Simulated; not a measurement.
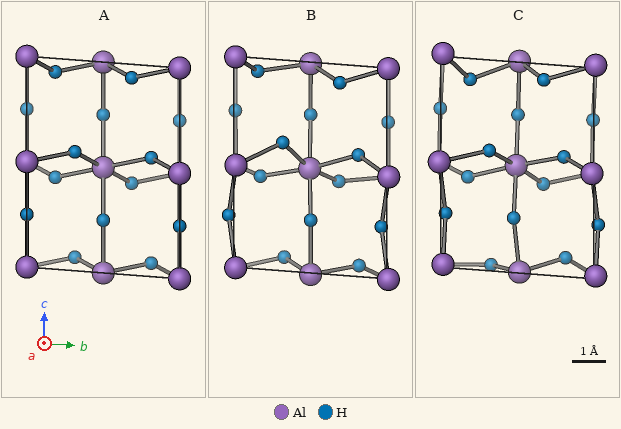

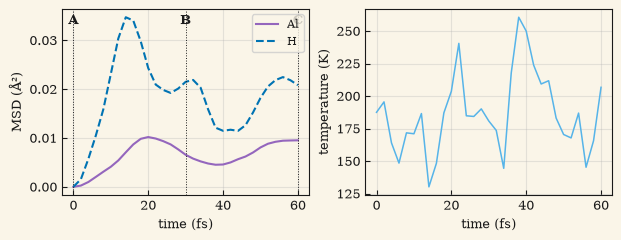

Molecular dynamics of a 16-atom cell of AlH₃ (set up in R-3c), 60 fs long. Frames (A at 0 fs, B at 30 fs, C at 60 fs) and the history of the run. A ball-and-stick model of the simulation cell, seen along the a axis. Bonds to atoms that aren't drawn are left out.

All numbers below come from DFT PBEsol, scalar-relativistic, plane waves, PAW. Run with plane-wave cutoff 420 eV; k-point mesh 2 × 2 × 2; Fermi-Dirac smearing 0.02 eV; Langevin thermostat (NVT); set temperature 200 K; time step 2 fs; friction 0.05 per fs.

**What happens in this trajectory?**

Root-mean-square distances from the starting positions over the second half, with the common drift of all atoms taken out: H 0.13 Å, Al 0.08 Å. The run lasts only 60 fs, too short to tell vibration from diffusion. The mean temperature in the second half is 194 K (standard deviation 33 K). The potential energy in the second half lies on average 21.2 meV per atom above the first frame. The mean pressure there is 0.4 GPa. The time step of 2 fs is long for the fastest vibrations here (lightest element hydrogen).

The run took of the order of 29 core-seconds on a shared host.
